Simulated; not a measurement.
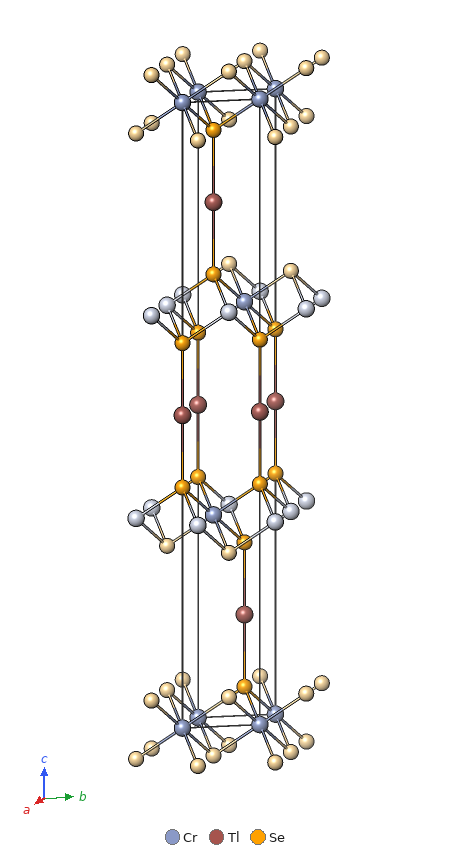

Crystal structure, ball-and-stick style, seen slightly off an axis. The conventional unit cell is drawn as a box. Neighbours across the faces are drawn wherever a bond reaches them, in fainter colours. Cell: a = 3.589 Å, b = 3.589 Å, c = 27.670 Å, α = 90.00°, β = 90.00°, γ = 120.00°.

What structure is drawn here?

The formula is TlCrSe₂. It is rhombohedral (trigonal R), space group R-3m (No. 166). Type of structure: delafossite (3R) type. Cell content 3 Tl, 3 Cr, 6 Se; Z = 3. Cr is coordinated by six Se in an octahedral arrangement at about 2.5 Å. Tl is coordinated by two Se in a linear arrangement at about 3.2 Å. About every Se there are three Cr and one Tl (about 2.5 Å to Cr, 3.2 Å to Tl). The bonds build a three-dimensional framework.

The model was built from a structure listed in the Materials Project. Earlier steps of the study may have refined or changed the cell and positions. The program was used for an electronic-structure calculation on it.

Timing: the PBE single point behind this (4 atoms in its input) took 2.4 min (wall time) on one thread of Arm Neoverse V2, with a peak memory of 1.1 GiB. The host was shared, so the time is rough. The program was a development build.
